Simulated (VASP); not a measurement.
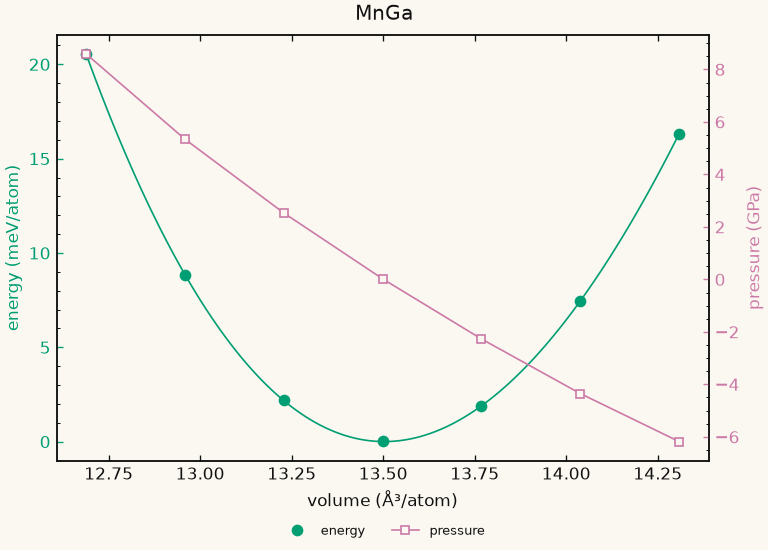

The figure shows the energy and pressure against volume for MnGa, space group P4/mmm (No. 123).

The given structure:
```cif
data_structure
_symmetry_space_group_name_H-M 'P 1'
_symmetry_Int_Tables_number 1
_cell_length_a 2.6838
_cell_length_b 2.6838
_cell_length_c 3.7481
_cell_angle_alpha 90.000
_cell_angle_beta 90.000
_cell_angle_gamma 90.000
_cell_volume 27.00
loop_
_atom_site_label
_atom_site_type_symbol
_atom_site_fract_x
_atom_site_fract_y
_atom_site_fract_z
_atom_site_occupancy
Ga1 Ga 0.00000 0.00000 0.00000 1
Mn1 Mn 0.50000 0.50000 0.50000 1
```

Computed with VASP 6.6.1: plane-wave DFT, collinear spins; energies at scaled volumes of the given cell, shape and fractions fixed, counted from the fit's minimum, third-order Birch-Murnaghan fit. Level: PBE, collinear spin.

```csv
setting,value
k mesh,10×10×7
occupations,Fermi–Dirac
smearing width,0.05 eV
potentials,"VASP PAW PBE potentials, recommended"
wave cutoff,520 eV
```

> How stiff is the solid, and where is its volume at rest?

A third-order Birch–Murnaghan fit gives V0 = 13.50 Å³/atom, B0 = 120 GPa and B′ = 4.2.

> What does the pressure do across the range?

It falls from 8.59 GPa at volume 12.69 Å³/atom to −6.18 GPa at 14.31 Å³/atom, and changes sign near 13.50 Å³/atom.

Limits of the calculation: the atomic fractions, and in a volume scan the shape, are frozen while scaling, which makes layered, chain and framework solids too stiff.

The computed values:

| volume (Å³/atom) | energy (meV/atom) | pressure (GPa) |
| --- | --- | --- |
| 12.69 | 20.55 | 8.59 |
| 12.96 | 8.83 | 5.34 |
| 13.23 | 2.19 | 2.53 |
| 13.50 | 0.01 | 0.02 |
| 13.77 | 1.88 | −2.27 |
| 14.04 | 7.45 | −4.35 |
| 14.31 | 16.33 | −6.18 |

Wall time of the runs with 2 atoms in the input: PBE single point, 52 s; PBE equation of state (7 runs), 44 s to 6.5 min each. They ran on one MPI rank of AMD EPYC 9R45 (Zen 5). Launch command: `mpirun -np 1 vasp_std > vasp.out`. Each time covers all that its run computed. The hosts were shared, so the times are rough.
